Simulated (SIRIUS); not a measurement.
## Energy of AlN along an even scaling of the cell

System: AlN (P6₃mc, 4 atoms in the cell).
Method: Kohn-Sham DFT of a periodic cell, PBE, dojo-sr-pbe-0.4.1-standard, no spin polarisation (SIRIUS 7.10.0).

The 7 runs differ only in the geometry, by an even scaling of the cell at fixed fractional positions. The structure derives from an entry of the Crystallography Open Database.

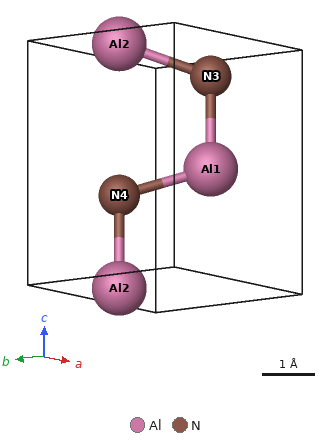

Figure 1. The structure of run 4 (ball-and-stick view of the cell of the calculation, seen at an oblique angle; atoms are numbered from 1 in the order of the input).

## Input of run 4
```
{
  "control": {
    "processing_unit": "cpu",
    "verbosity": 2,
    "num_bands_to_print": 15,
    "print_forces": true,
    "print_stress": true
  },
  "parameters": {
    "electronic_structure_method": "pseudopotential",
    "xc_functionals": ["XC_GGA_X_PBE", "XC_GGA_C_PBE"],
    "gk_cutoff": 9.2,
    "pw_cutoff": 18.4,
    "ngridk": [10, 10, 6],
    "shiftk": [0, 0, 0],
    "smearing": "fermi_dirac",
    "smearing_width": 0.0018374661,
    "num_bands": 15,
    "num_mag_dims": 0,
    "num_dft_iter": 100,
    "energy_tol": 1e-08,
    "density_tol": 1e-06
  },
  "iterative_solver": {
    "type": "davidson",
    "min_tolerance": 1e-10
  },
  "mixer": {
    "type": "anderson",
    "beta": 0.7,
    "max_history": 8
  },
  "settings": {
    "tol_ne": 1e-10
  },
  "unit_cell": {
    "lattice_vectors": [
      [5.88271742596, 0.0, 0.0],
      [-2.94135871298, 5.094582734203, 0.0],
      [0.0, 0.0, 9.412725826761]
    ],
    "atom_coordinate_units": "lattice",
    "atom_types": ["Al", "N"],
    "atom_files": {
      "N": "N.json",
      "Al": "Al.json"
    },
    "atoms": {
      "Al": [
        [0.6666666667, 0.3333333333, 0.5],
        [0.3333333333, 0.6666666667, 0.0]
      ],
      "N": [
        [0.6666666667, 0.3333333333, 0.88],
        [0.3333333333, 0.6666666667, 0.38]
      ]
    }
  }
}
```

Command:
```bash
upf_to_json N.upf
upf_to_json Al.upf
OMP_NUM_THREADS=1 sirius.scf --input=sirius.json --output=out.json --task=0
```

Lattice vectors (Å) and fractional positions of run 4:
```
   3.113000    0.000000    0.000000
  -1.556500    2.695937    0.000000
   0.000000    0.000000    4.981000
Al  0.666667  0.333333  0.500000
Al  0.333333  0.666667  0.000000
N   0.666667  0.333333  0.880000
N   0.333333  0.666667  0.380000
```

Run 5 differs from it as follows:
```diff
-      [5.88271742596, 0.0, 0.0],
-      [-2.94135871298, 5.094582734203, 0.0],
-      [0.0, 0.0, 9.412725826761]
+      [5.921676954971, 0.0, 0.0],
+      [-2.960838477391, 5.128322676007, 0.0],
+      [0.0, 0.0, 9.475063576045]
```

## Results, with one run withheld

```csv
run,volume per atom (Å³),"free energy per atom, from the lowest run given (meV)",pressure (GPa),gap on the mesh (eV)
1,9.824,39.99,17.77,4.77
2,10.033,20.30,12.49,4.58
3,10.242,7.17,7.70,4.40
4,10.451,0.00,3.36,4.22
5,10.660,?,?,?
6,10.869,1.35,−4.16,3.88
7,11.078,8.93,−7.41,3.72
```

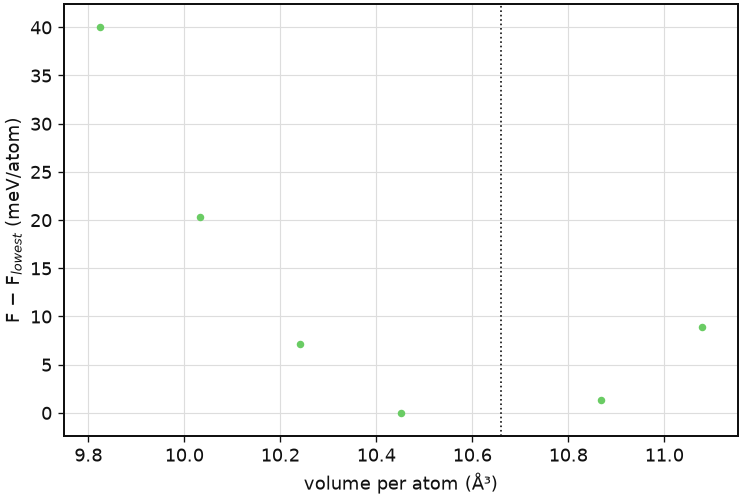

Figure 2. Free energy per atom of the runs given; the dotted line marks run 5.

Fit the runs given and predict run 5.

A cubic polynomial in V^(−2/3) (the Birch–Murnaghan form), fitted to the 6 runs given, misses them by under 0.01 meV per atom. With x = V^(−2/3) − 0.20987 Å⁻², it reads F = 1.2035 + 2025.1 x + 3.3727e+05 x² − 69774 x³ (meV per atom). At run 5 it gives −1.78 meV per atom, and the run itself gives −1.77. The slope of the fit gives a pressure −dF/dV of −0.58 GPa there, and the run prints −0.58 GPa. The fit has its minimum at 10.628 Å³ per atom, where V d²F/dV² gives 194 GPa. Cell shape and fractional positions are held, so this is the stiffness under even scaling; the relaxed bulk modulus wasn't computed. The gap on the mesh goes, without turning, from 4.77 eV in run 1 to 3.72 eV in run 7; run 5 has 4.05 eV. These are gaps of this functional on this mesh, which can miss the band edges; they aren't the measured gap.

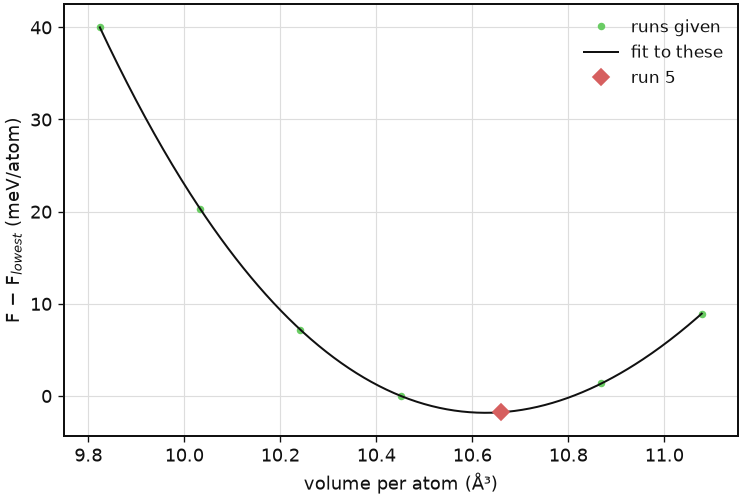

Figure 3. The fit and the withheld run.

## Some lines of the output (run 5)
```
[...]
[find] band gap (eV)                  :       4.04825782
[find] Efermi                         :       0.35836287
[find] band gap (eV)                  :       4.04825790
[find] Efermi                         :       0.35836276
[find] band gap (eV)                  :       4.04828253
[find] Efermi                         :       0.35836234
[find] band gap (eV)                  :       4.04832180
[find] Efermi                         :       0.35836162
[find] band gap (eV)                  :       4.04833147
[find] Efermi                         :       0.35836148
[find] band gap (eV)                  :       4.04833921
[find] Efermi                         :       0.35836134
[find] band gap (eV)                  :       4.04833752
[find] Efermi                         :       0.35836137
```

Timing: 7 timed runs behind this (PBE single point; inputs of 4 atoms) took 87 s to 1.9 min of wall time each (median 1.8 min), on one thread of Arm Neoverse V2. The hosts were shared with other jobs.
